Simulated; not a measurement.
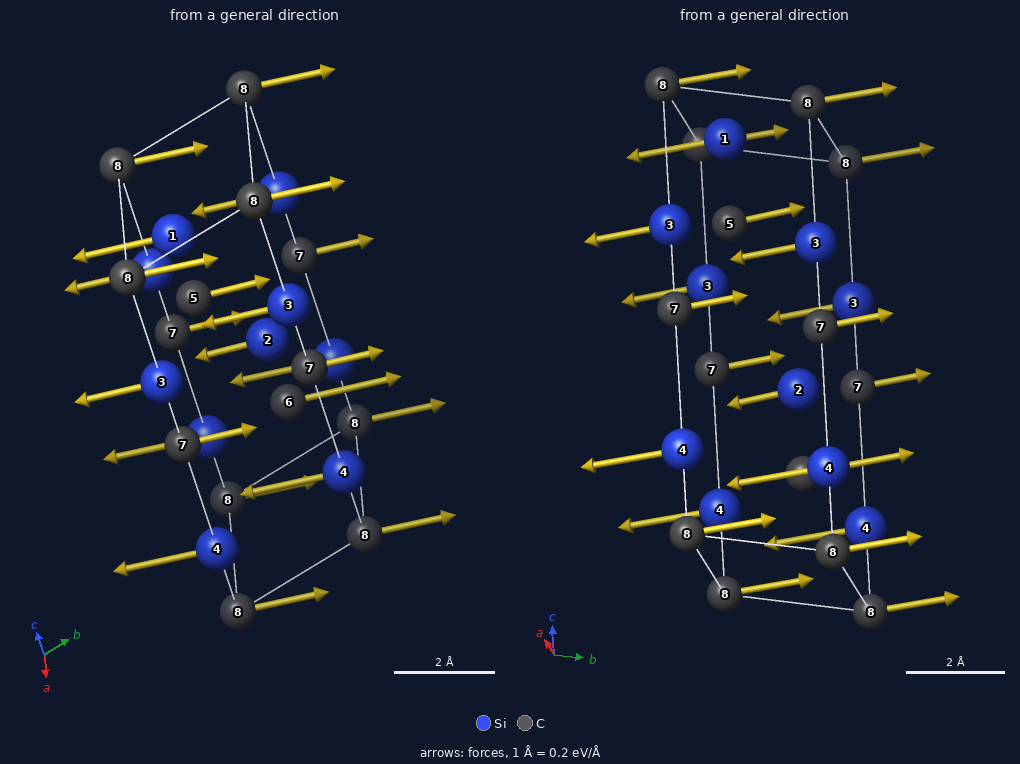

Drawn in the spheres-only manner and seen from two general directions. One simulation cell is framed, with atoms on its boundary repeated. The arrows are the computed forces on the atoms.

System: SiC. Theory: DFT PBE, scalar-relativistic, plane waves, PAW. Numerical settings: wavefunction cutoff 420 eV, k-points on a 12×12×4 grid, Gaussian smearing of 0.05 eV, no spin polarisation.

Is the structure at rest?

No. The atoms still feel forces of up to about 0.4 eV/Å, far above a usual threshold of 0.01 to 0.03 eV/Å.

Give the mean magnitude of the force by element.

Mean magnitudes: about Si 0.3 eV/Å, C 0.3 eV/Å.

It goes back to a structure listed in the Materials Project. The cell was then strained or its atoms displaced on purpose. The program was used for an electronic-structure calculation on it.

Timing: the PBE single point behind this (8 atoms in its input) took 6.4 s of wall time on 2 threads of Intel Xeon 6975P-C (Granite Rapids), with a peak memory of 0.57 GiB. The host was shared, and the program was a development build.
